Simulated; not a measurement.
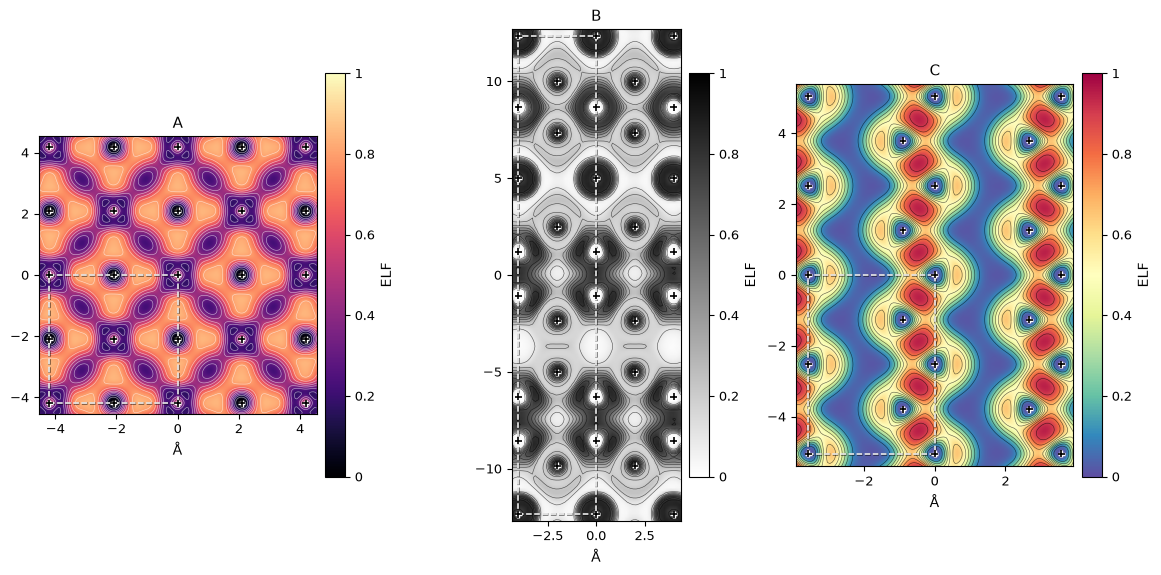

The ELF of 3 systems, each on a plane through atoms (crosses mark nuclei in the plane).

Theory: DFT PBE, scalar-relativistic, plane waves, PAW.

System 1: SiC, the (001) plane of the conventional cell. Space group Fm-3m; a generated structure, not necessarily the stable one; changed on purpose from its base cell (volume × 1.10); computed pressure about −19 GPa in this cell.

```
Si C
1.0
     4.18828    0.00000    0.00000
     0.00000    4.18828    0.00000
     0.00000    0.00000    4.18828
Si C
4 4
Direct
  0.00000 0.00000 0.00000
  0.50000 0.50000 0.00000
  0.50000 0.00000 0.50000
  0.00000 0.50000 0.50000
  0.50000 0.00000 0.00000
  0.00000 0.50000 0.00000
  0.00000 0.00000 0.50000
  0.50000 0.50000 0.50000
```

System 2: Ca$_{2}$Cu$_{6}$P$_{5}$, the (100) plane of the conventional cell. Space group I4/mmm; a structure from a database of computed crystals, not necessarily the ambient phase; computed without spin polarisation.

```cif
data_structure
_symmetry_space_group_name_H-M 'P 1'
_symmetry_Int_Tables_number 1
_cell_length_a 4.0151
_cell_length_b 4.0151
_cell_length_c 24.6903
_cell_angle_alpha 90.000
_cell_angle_beta 90.000
_cell_angle_gamma 90.000
_cell_volume 398.03
loop_
_atom_site_label
_atom_site_type_symbol
_atom_site_fract_x
_atom_site_fract_y
_atom_site_fract_z
_atom_site_occupancy
Ca1 Ca 0.50000 0.50000 0.14915 1
Ca2 Ca 0.00000 0.00000 0.64915 1
Ca3 Ca 0.00000 0.00000 0.35085 1
Ca4 Ca 0.50000 0.50000 0.85085 1
Cu1 Cu 0.00000 0.50000 0.25000 1
Cu2 Cu 0.50000 0.00000 0.75000 1
Cu3 Cu 0.00000 0.50000 0.44615 1
Cu4 Cu 0.50000 0.00000 0.94615 1
Cu5 Cu 0.50000 0.00000 0.44615 1
Cu6 Cu 0.00000 0.50000 0.94615 1
Cu7 Cu 0.50000 0.00000 0.05385 1
Cu8 Cu 0.00000 0.50000 0.55385 1
Cu9 Cu 0.00000 0.50000 0.05385 1
Cu10 Cu 0.50000 0.00000 0.55385 1
Cu11 Cu 0.50000 0.00000 0.25000 1
Cu12 Cu 0.00000 0.50000 0.75000 1
P1 P 0.50000 0.50000 0.30236 1
P2 P 0.00000 0.00000 0.80236 1
P3 P 0.50000 0.50000 0.00000 1
P4 P 0.00000 0.00000 0.50000 1
P5 P 0.00000 0.00000 0.19764 1
P6 P 0.50000 0.50000 0.69764 1
P7 P 0.50000 0.50000 0.39439 1
P8 P 0.00000 0.00000 0.89439 1
P9 P 0.00000 0.00000 0.10561 1
P10 P 0.50000 0.50000 0.60561 1
```

System 3: C, the (110) plane of the conventional cell. Space group Fd-3m.

Q: Match each panel to its system.

A: Panel A is system 1, SiC: the plane holds Si and C. Si–C (2.09 Å): the ELF peaks at about 0.85 between the atoms. Panel B is system 2, Ca$_{2}$Cu$_{6}$P$_{5}$: the plane holds Ca, Cu and P. P–P (2.27 Å): the ELF peaks at about 0.80 between the atoms. Panel C is system 3, C: the plane holds C. C–C (1.55 Å): the ELF peaks at about 0.95 between the atoms, as expected for a covalent bond.

Wall-clock times: PBE single point (2 atoms), 3.2 s on one thread; PBE cell relaxation (2 runs, 2 to 13 atoms), 3.3 s to 7.7 min each on 1 to 4 threads. They ran on Arm Neoverse V1 or Arm Neoverse V2. Launch command of the longest: `dft run input.yaml --threads 4 --pin off --max-ram 10240MiB --backend cpu --events-out ev --progress --plain --runs-dir out`. This isn't a like-for-like benchmark. The hosts were shared, and the program was a development build.
